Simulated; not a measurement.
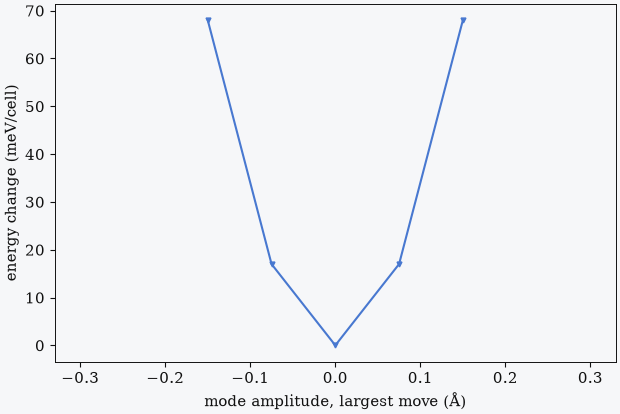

The plot gives the computed energy change against mode amplitude for InGa₃N₄, space group P3m1 (No. 156).

Starting cell:
```xyz
8
Lattice="3.2640 0.0000 0.0000 -1.6320 2.8267 0.0000 0.0000 0.0000 10.7134" Properties=species:S:1:pos:R:3 pbc="T T T"
In    0.0000    0.0000   10.6905
Ga    1.6320    0.9422    2.7787
Ga    1.6320    0.9422    7.9067
Ga    0.0000    0.0000    5.3412
N     1.6320    0.9422    0.8553
N     1.6320    0.9422    5.9577
N     0.0000    0.0000    3.3930
N     0.0000    0.0000    8.5211
```

Displacement pattern for amplitude 1 (x, y, z for each atom, in the order of the cell):
```json
{"atom": "In1", "x": "-0.30", "y": "0.00", "z": "0.00"}
{"atom": "Ga2", "x": "1.00", "y": "0.00", "z": "0.00"}
{"atom": "Ga3", "x": "-0.90", "y": "0.00", "z": "0.00"}
{"atom": "Ga4", "x": "0.38", "y": "0.00", "z": "0.00"}
{"atom": "N5", "x": "-0.22", "y": "0.00", "z": "0.00"}
{"atom": "N6", "x": "0.26", "y": "0.00", "z": "0.00"}
{"atom": "N7", "x": "0.90", "y": "0.00", "z": "0.00"}
{"atom": "N8", "x": "-0.85", "y": "0.00", "z": "0.00"}
```

Computed with an electronic-structure code: a normal mode of the cell frozen into a crystal at growing amplitude, by plane-wave density functional theory with PAW datasets, free energies less that of the undisturbed cell; scalar-relativistic. Level: PBEsol, no spin polarisation.

- wave cutoff: 420 eV
- k mesh: 12×12×4
- occupations: Gaussian
- smearing width: 0.05 eV
- k shift: (0, 0, 0) (mesh steps)
- start: relaxed

The points at mode amplitude −0.225, −0.075, 0.15 and 0.3 follow from computed ones by symmetry.

The points at mode amplitude −0.3000 Å, −0.2250 Å, 0.2250 Å, 0.2625 Å and 0.3000 Å are left out of the plot. What values does the calculation give there?

```json
{"mode amplitude, largest move (Å)": "-0.3000", "energy change (meV/cell)": "273.7"}
{"mode amplitude, largest move (Å)": "-0.2250", "energy change (meV/cell)": "153.4"}
{"mode amplitude, largest move (Å)": "0.2250", "energy change (meV/cell)": "153.4"}
{"mode amplitude, largest move (Å)": "0.2625", "energy change (meV/cell)": "209.2"}
{"mode amplitude, largest move (Å)": "0.3000", "energy change (meV/cell)": "273.7"}
```

Timing: 6 of the runs behind this (PBEsol single point; inputs of 8 atoms) needed 21 to 71 s of wall time each (median 69 s), on 2 threads of Arm Neoverse V1. Launch command: `dft run input.yaml --threads 2 --pin off --max-ram 5120MiB --backend cpu --events-out ev --progress --plain --runs-dir out`. The hosts were shared with other jobs. The program was a development build.
